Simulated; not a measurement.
**A series of single points on Zn**

System: Zn (Im-3m, 1 atom in the cell).
Method: Kohn-Sham DFT of a periodic cell, r2SCAN with rVV10, JTH PAW, no spin polarisation (unnamed code).

The 7 runs differ only in the geometry, by an even scaling of the cell at fixed fractional positions. The structure derives from a Materials Project entry.

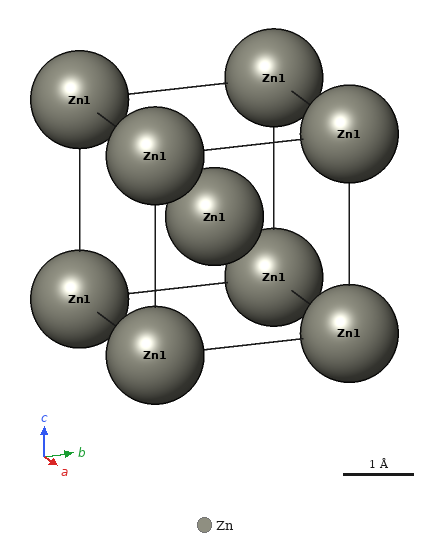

Figure 1. The structure of run 4 (spheres-only view of the cell 2 times as large as that of the calculation, set on its symmetry axes, seen at an oblique angle; atoms are numbered from 1 in the order of the input).

## Input of run 4
```yaml
crystal:
  lattice:
    - [-1.5035830077, 1.5035830077, 1.5035830077]
    - [1.5035830077, -1.5035830077, 1.5035830077]
    - [1.5035830077, 1.5035830077, -1.5035830077]
  atoms:
    - { symbol: Zn, position_ang: [0.0, 0.0, 0.0] }
hamiltonian:
  xc: r2scan
  pseudopotentials: { kind: paw, source: jth }
  dispersion: rvv10
kpoints:
  mp_grid: { grid: [12, 12, 12] }
scf:
  occupations: { method: tetrahedron }
output:
  forces: true
  stress: true
```

Command:
```bash
dft run input.yaml --threads 1 --pin off --max-ram 2560MiB --backend cpu --events-out ev --progress --plain --runs-dir out
```

Lattice vectors (Å) and fractional positions of run 4:
```
  -1.503583    1.503583    1.503583
   1.503583   -1.503583    1.503583
   1.503583    1.503583   -1.503583
Zn  0.000000  0.000000  0.000000
```

Run 5 differs from it as follows:
```diff
-    - [-1.5035830077, 1.5035830077, 1.5035830077]
-    - [1.5035830077, -1.5035830077, 1.5035830077]
-    - [1.5035830077, 1.5035830077, -1.5035830077]
+    - [-1.5135408013, 1.5135408013, 1.5135408013]
+    - [1.5135408013, -1.5135408013, 1.5135408013]
+    - [1.5135408013, 1.5135408013, -1.5135408013]
```

## Results, with one run withheld

```tsv
run	volume per atom (Å³)	free energy per atom, from the lowest run given (meV)	pressure (GPa)
1	12.781	45.32	11.11
2	13.053	27.72	8.12
3	13.325	14.89	5.47
4	13.597	6.30	3.11
5	13.869	?	?
6	14.141	0.00	−0.85
7	14.413	1.66	−2.50
```

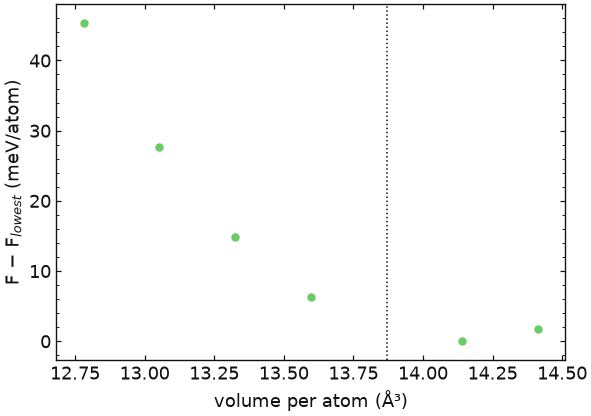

Figure 2. Free energy per atom of the runs given; the dotted line marks run 5.

Estimate the energy of run 5 from the others.

A cubic polynomial in V^(−2/3) (the Birch–Murnaghan form), fitted to the 6 runs given, misses them by at most 0.03 meV per atom. With x = V^(−2/3) − 0.17610 Å⁻², it reads F = 7.9742 + 3207.6 x + 3.2634e+05 x² + 5.9456e+05 x³ (meV per atom). At run 5 it gives 1.45 meV per atom, and the run itself gives 1.47. The slope of the fit gives a pressure −dF/dV of 1.80 GPa there, and the run prints 1.01 GPa. The two needn't agree exactly: the fit is approximate, and the printed stress carries an error of its own. The fit has its minimum at 14.127 Å³ per atom, where V d²F/dV² gives 93.7 GPa: the bulk modulus at this level, since symmetry fixes the shape and the positions.

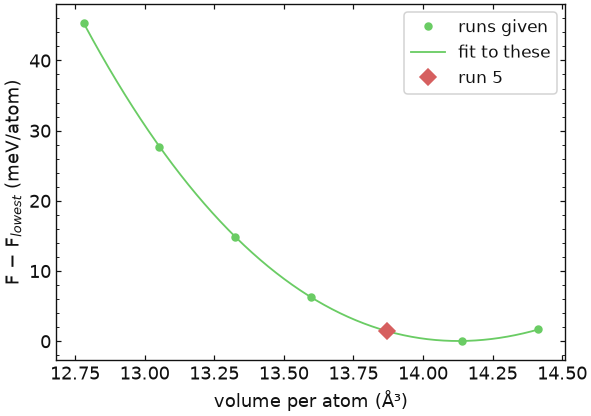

Figure 3. The fit and the withheld run.

## Output, shortened to warnings, some set-up lines, iterations and results (run 5)
```
Warning: output.forces, output.stress, relax.cell or npt_langevin: where a Kohn–Sham band that disperses or a degenerate level is filled in part under the method tetrahedron, the forces or the stress that this run publishes need not agree with its energy (scf.occupations.method in the input reference, under Limitations); prefer a smearing scheme for the forces or the stress
Warning: [file] the checks of this Zn dataset prove no rule for summing its radial tables, as where they were carried onto another mesh than they were made on, and Gregory's rule is taken, under which a leading mesh point left out moves its sums only by what lay on the interval it spanned. That does not make them correct, and they differ from Quantum ESPRESSO's on this file; a re-export a …
Basis set: ecut = 1080 eV, 1061 PW (Γ), exchange–correlation on 160×160×160 points (64 copies of the dense FFT grid, shifted against one another)
Symmetry: 48 space group operations
k-points: 72 of 1728
Initial density: superposition of atomic densities (chi_scale 0.1, normalization cell)
[...]
SCF iter   1: F=—  HF=-3322.966480 eV  |F-HF|=—  |Δ(HF+E_count)|=         —  Δρ=4.06e-2  dr2=2.30e-1  dr2_τ=1.47e-3  ethr=1.91e-3  ⟨swp⟩=1.1  Hψ=8529  notcnv=0
SCF iter   2: F=—  HF=-3322.962159 eV  |F-HF|=—  |Δ(HF+E_count)|=   4.32e-3  Δρ=1.72e-2  dr2=1.40e-2  dr2_τ=2.59e-3  ethr=1.91e-3  ⟨swp⟩=2.9  Hψ=1553  notcnv=0
SCF iter   3: F=—  HF=-3322.953646 eV  |F-HF|=—  |Δ(HF+E_count)|=   8.51e-3  Δρ=9.58e-3  dr2=1.28e-2  dr2_τ=1.93e-4  ethr=1.17e-4  ⟨swp⟩=4.0  Hψ=2345  notcnv=0  defer=1
SCF iter   4: F=—  HF=-3322.956319 eV  |F-HF|=—  |Δ(HF+E_count)|=   2.67e-3  Δρ=3.41e-3  dr2=1.60e-3  dr2_τ=2.07e-5  ethr=1.06e-4  ⟨swp⟩=3.6  Hψ=1450  notcnv=0  defer=1
SCF iter   5: F=—  HF=-3322.956522 eV  |F-HF|=—  |Δ(HF+E_count)|=   2.03e-4  Δρ=5.65e-4  dr2=4.51e-5  dr2_τ=4.29e-7  ethr=1.33e-5  ⟨swp⟩=4.3  Hψ=1664  notcnv=0  defer=1
SCF iter   6: F=—  HF=-3322.956514 eV  |F-HF|=—  |Δ(HF+E_count)|=   7.60e-6  Δρ=6.67e-5  dr2=3.56e-7  dr2_τ=7.28e-9  ethr=3.76e-7  ⟨swp⟩=4.7  Hψ=1846  notcnv=0  defer=1
SCF iter   7: F=-3322.956512 eV  HF=-3322.956512 eV  |F-HF|=6.16e-9  |Δ(HF+E_count)|=   2.31e-6  Δρ=1.35e-5  dr2=7.32e-9  dr2_τ=2.47e-10  ethr=8.33e-10  ⟨swp⟩=6.9  Hψ=3340  …
SCF 1 converged in 7 iterations: F = -3322.956512 eV  dr2 = 7.32e-9
SCF converged after 7 iterations
Stability not checked: this state was not tested for a lower state beside it, because cold or Methfessel-Paxton smearing, or corrected tetrahedra, fill the levels in a way that the test cannot read (fill_not_monotonic; see scf.lower_state_search)
Free energy (F): -3322.956512 eV
Harris-Foulkes:  -3322.956512 eV  (|F-HF|=6.16e-9)
Internal energy: -3322.956411 eV  (E = F + TS)
E sigma→0 (E₀):  -3322.956512 eV
Entropy (-TS):   -0.000101 eV (-0.101 meV/atom)
Fermi energy:    14.557943 eV
--- Per-component energies (eV) ---
  E_band       = 80.085037
  E_kinetic    = 177.722803
  E_local      = -1432.166973  (includes V_loc(G=0)·N_el)
  E_nonlocal   = 502.947128
  E_hartree    = 357.231620
  E_xc         = -42.890300
  E_vxc        = -59.656593  (∫ρ·V_xc dr)
  E_paw        = -1639.191125  (= ΣΔE_a)
  E_vpaw       = 173.259112  (= ΣTr[D̂ρ^β])
  E_aug_tail   = 0.000129  (compensation charges beyond the density's cutoff)
  E_vtau       = 3.513534  (kinetic-family band-sum trace: ∫τ·v_τ [+ j·A + Jᵃ·Aᵃ] dr)
  E_ewald      = -1246.436285
  E_core_change = -0.173408  (= ΣΔE_core)
  E_smearing   = -0.000101  (= −TS)
  E_closure    = 0.000000  (closes the sum)
  Σ components = -3322.956512   (vs F -3322.956512, Δ=0.00e0)
--- Forces (eV/Å), atoms counted from 1 ---
  atom   1  Zn    -0.00000000     0.00000000     0.00000000
  max |Σ_I F_I| component: 1.54e-32 eV/Å
--- Stress (GPa, compression-positive) ---
        1.013313       0.000000      -0.000000
        0.000000       1.013313       0.000000
       -0.000000       0.000000       1.013313
  P = ⅓ Tr σ = 1.0133 GPa (10.133 kbar)
```

Notes on the run: forces and stress from tetrahedron occupations may miss the slope of the energy.

Cost: 6 timed runs behind this took 9.2 to 9.5 s of wall time each (median 9.3 s), on one thread of Arm Neoverse V1. The hosts were shared with other jobs. The unnamed code was a development build.
